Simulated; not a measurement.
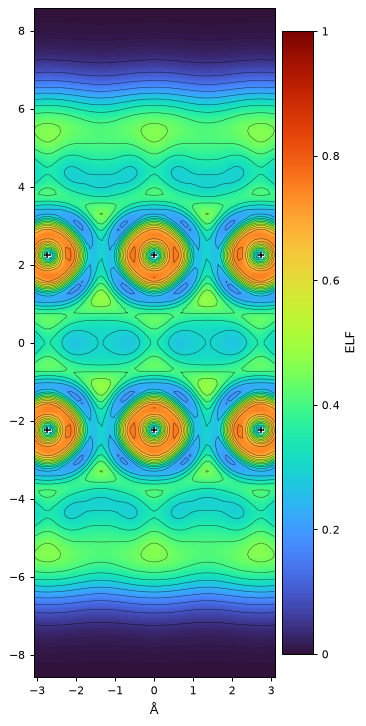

The electron localisation function on a plane through atoms (crosses mark nuclei in the plane).

Theory: DFT PBE, scalar-relativistic, plane waves, PAW.

Candidates:
A. Mo (slab), a = 2.74 Å, b = 2.74 Å, c = 23.94 Å, α = 90.00°, β = 90.00°, γ = 109.47°. Computed without spin polarisation.
B. Al, a = 4.04 Å, b = 4.04 Å, c = 4.04 Å, α = 90.00°, β = 90.00°, γ = 90.00°. Space group Fm-3m; a cell that goes back to a database of computed crystals (as listed there, or changed since), not necessarily the ambient phase; computed without spin polarisation.
C. RbGe, a = 4.88 Å, b = 4.88 Å, c = 3.01 Å, α = 90.12°, β = 90.12°, γ = 90.00°. Space group C2/m; started from the tenorite_15 prototype, which need not be the ambient phase; computed without spin polarisation.

Question: Which candidate gave the map?

Answer: Candidate A: Mo on the (100) plane of the calculation cell, a cut from vacuum to vacuum, which holds Mo. Mo–Mo (2.74 Å): the ELF is about 0.30 at the midpoint: no localised pair shows between them.

Wall times: PBE relaxation (5 atoms), 52 s on 4 threads; PBE cell relaxation (2 runs), 1.4 s to 3.9 min each on 1 to 4 threads. They ran on Arm Neoverse V2 or Intel Xeon Platinum 8375C (Ice Lake). Each time covers all that its run computed. The hosts were shared, and the program was a development build.
